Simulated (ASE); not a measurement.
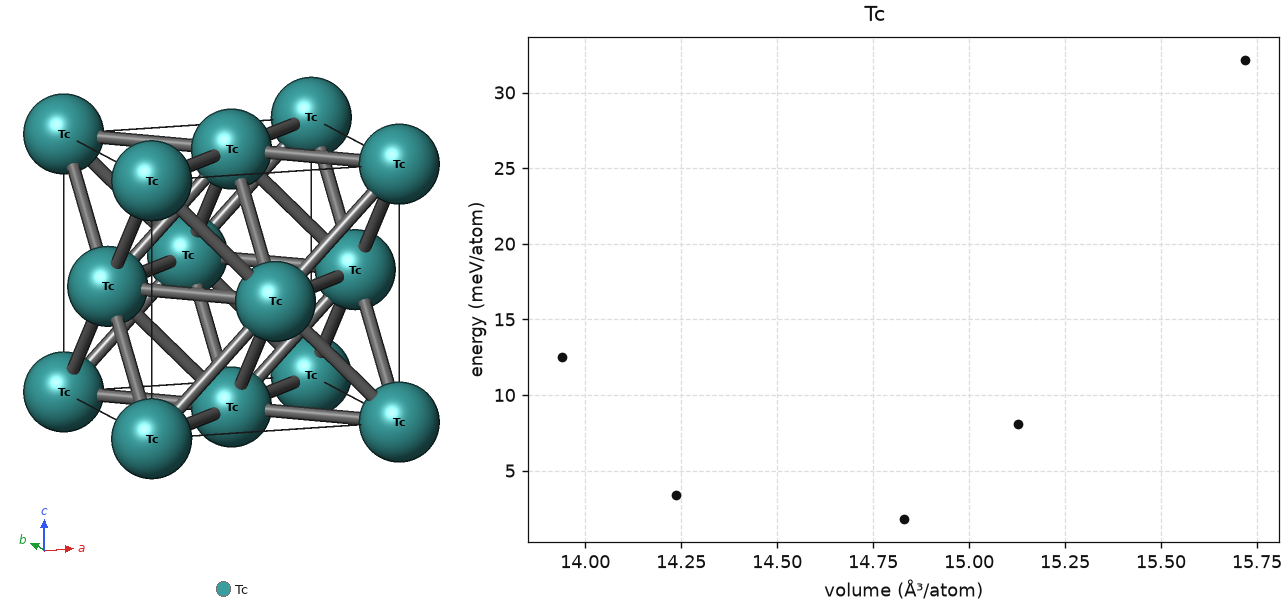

The picture above shows the energy against volume for Tc, space group Fm-3m (No. 225). The conventional cell is drawn beside the plot.

Starting cell:
```cif
data_structure
_symmetry_space_group_name_H-M 'P 1'
_symmetry_Int_Tables_number 1
_cell_length_a 2.7577
_cell_length_b 2.7577
_cell_length_c 2.7577
_cell_angle_alpha 60.000
_cell_angle_beta 60.000
_cell_angle_gamma 60.000
_cell_volume 14.83
loop_
_atom_site_label
_atom_site_type_symbol
_atom_site_fract_x
_atom_site_fract_y
_atom_site_fract_z
_atom_site_occupancy
Tc1 Tc 0.00000 0.00000 0.00000 1
```

How it was computed, with ASE ASE 3.29.0: interatomic potential or force field; energies at scaled volumes of the given cell, shape and fractions fixed unless a setting frees them, counted from the fit's minimum, third-order Birch-Murnaghan fit.

- method: Morse
- potentials: Morse

The points at volume 14.53 Å³/atom and 15.42 Å³/atom are left out of the plot. What values does the calculation give there?

```
volume (Å³/atom)  energy (meV/atom)
           14.53               0.05
           15.42              18.34
```

Caveats: pair parameters drawn not fitted.

The ASE run behind this needed 0.77 s on one thread of Arm Neoverse V1. The host was shared, so the time is rough.
